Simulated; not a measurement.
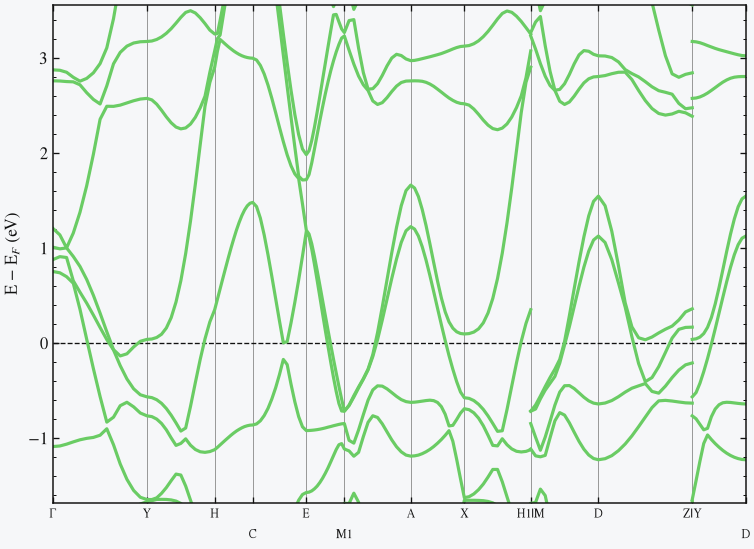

Band structure. Energies are counted from the Fermi level.

The material is TiTa, space group P2/m (No. 10), close to Cmmm, 2 atoms in the cell; a = 2.81 Å, b = 2.83 Å, c = 4.68 Å, α = 90.00°, β = 90.00°, γ = 109.20°.

PBEsol, built-in PAW, no spin polarisation, no spin-orbit coupling, 8×8×5 k mesh, 420 eV cutoff, Fermi-Dirac smearing of 0.05 eV.

**Metal, semiconductor or insulator?**

A metal: bands cross the Fermi level along this path.

Spin-orbit coupling is left out, which matters for Ta. The PAW data sets were made with another functional. With so many states at the Fermi level a magnetic or distorted state may lie lower. The k mesh is thin for a metal, so its Fermi level is uncertain. The cell is under a strain of +1 % (shear). The cell is at −5 GPa in this functional. The cell comes from a database of computed structures, and whether it is the stable form of this composition wasn't checked. Bands are joined in order of energy, so crossings between the computed points show as kinks or gaps. In reduced coordinates of the cell that was run, Y is (0, −0.5, 0), H is (0.378, −0.625, 0), C is (0.5, −0.5, 0), E is (0.5, −0.5, −0.5), M1 is (0.622, −0.375, −0.5), A is (0.5, 0, −0.5), X is (0.5, 0, 0), H1 is (0.622, −0.375, 0), M is (0.378, −0.625, −0.5), D is (0, −0.5, −0.5) and Z is (0, 0, −0.5).

The PBEsol band structure behind this (2 atoms in its input) needed 8.7 s of wall time on 2 threads of Intel Xeon at 2.5 GHz (Skylake/Cascade Lake), with a peak memory of 0.42 GiB. Command: `dft run input.yaml --threads 2 --pin off --max-ram 5632MiB --backend cpu --events-out ev --progress --plain --runs-dir out`. The host was shared, and the program was a development build.
